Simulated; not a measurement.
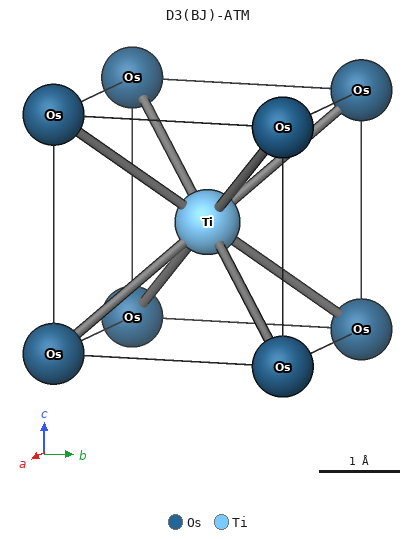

Solid TiOs (set up in Pm-3m), relaxed (cell and atoms) with several dispersion corrections. The picture shows the result with D3(BJ)-ATM. The picture is a ball-and-stick view of the cell of the calculation, seen slightly off an axis.

Computed with an electronic-structure code: PBEsol, built-in PAW. Set-up: plane-wave cutoff 420 eV; k-point mesh 9 × 9 × 9; occupations fermi-dirac; smearing width 0.05 eV; no spin polarisation; cell and atoms relaxed; force threshold 0.01 eV/Å.

```csv
dispersion correction,volume (Å³/atom),a (Å)
D3(BJ)-ATM,14.034,3.039
D3(BJ),13.949,3.033
D4,14.193,3.050
none,?,?
```

### Fill in the missing row.

With none the volume is the largest of the series, above D4 (14.193). The calculation gives 14.355 Å³/atom (a = 3.062 Å). In order of volume: D3(BJ) < D3(BJ)-ATM < D4 < none; the spread is 2.9 %.

Whether another phase lies lower wasn't checked.

Timing: 4 timed runs behind this (inputs of 2 atoms) took 4.4 to 5.9 s of wall time each, on 2 threads of Arm Neoverse V1. Of these: PBEsol cell relaxation, 4.4 s; PBEsol+D4 cell relaxation, 5.2 s. Each time covers all that its run computed. The hosts were shared, and the program was a development build.
